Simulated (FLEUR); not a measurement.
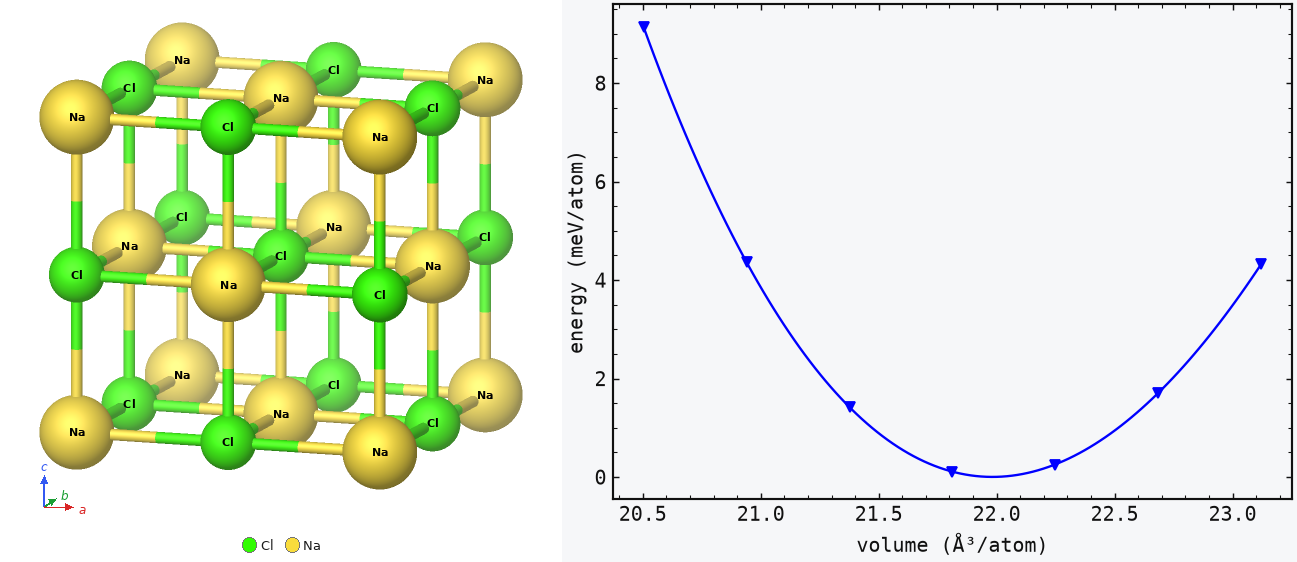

Plotted: energy against volume for NaCl, space group Fm-3m (No. 225). The conventional cell is drawn beside the plot.

Structure:
```xyz
2
Lattice="0.0000 2.7941 2.7941 2.7941 0.0000 2.7941 2.7941 2.7941 0.0000" Properties=species:S:1:pos:R:3 pbc="T T T"
Cl    2.7941    2.7941    2.7941
Na    0.0000    0.0000    0.0000
```

Computed with FLEUR MaX-R8.1 (later development tree): all-electron LAPW DFT, no spin polarisation; energies at scaled volumes of the given cell, shape and fractions fixed, counted from the fit's minimum, third-order Birch-Murnaghan fit. Level: PBEsol.

| setting | value |
| --- | --- |
| k mesh | 8×8×8 |
| occupations | Fermi–Dirac |
| smearing width | 0.05 eV |
| potentials | all electron |
| program settings | basis FLAPW, kmax 4.14 1/bohr |

This calculation gives: equilibrium volume 21.98 Å³/atom and bulk modulus 25.8 GPa.

Now Cl is replaced by I on all its sites, which gives NaI in the same structure. The second calculation uses k mesh 7×7×7. Predict the effect.

The equilibrium volume rises from 21.98 to 32.84 Å³/atom (+49 %) and the bulk modulus falls from 25.8 to 17.0 GPa (−34 %).

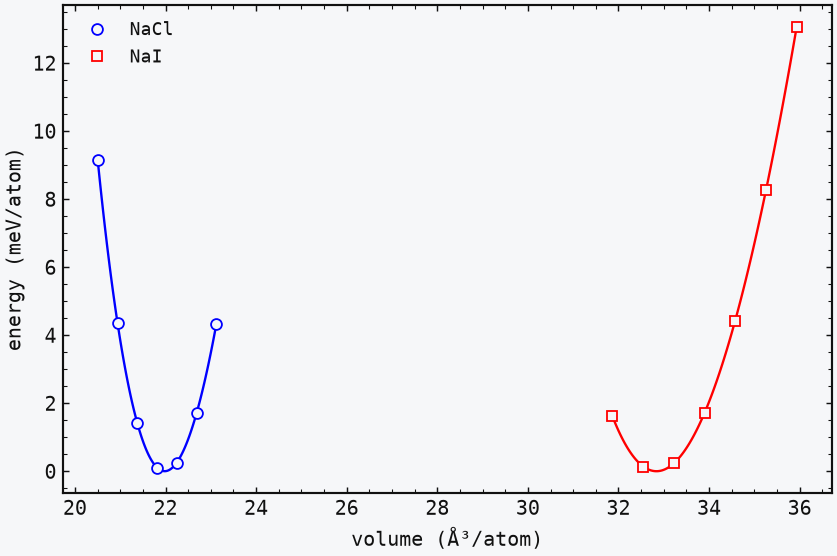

The two results together.

V0 and the bulk modulus come from third-order Birch–Murnaghan fits.
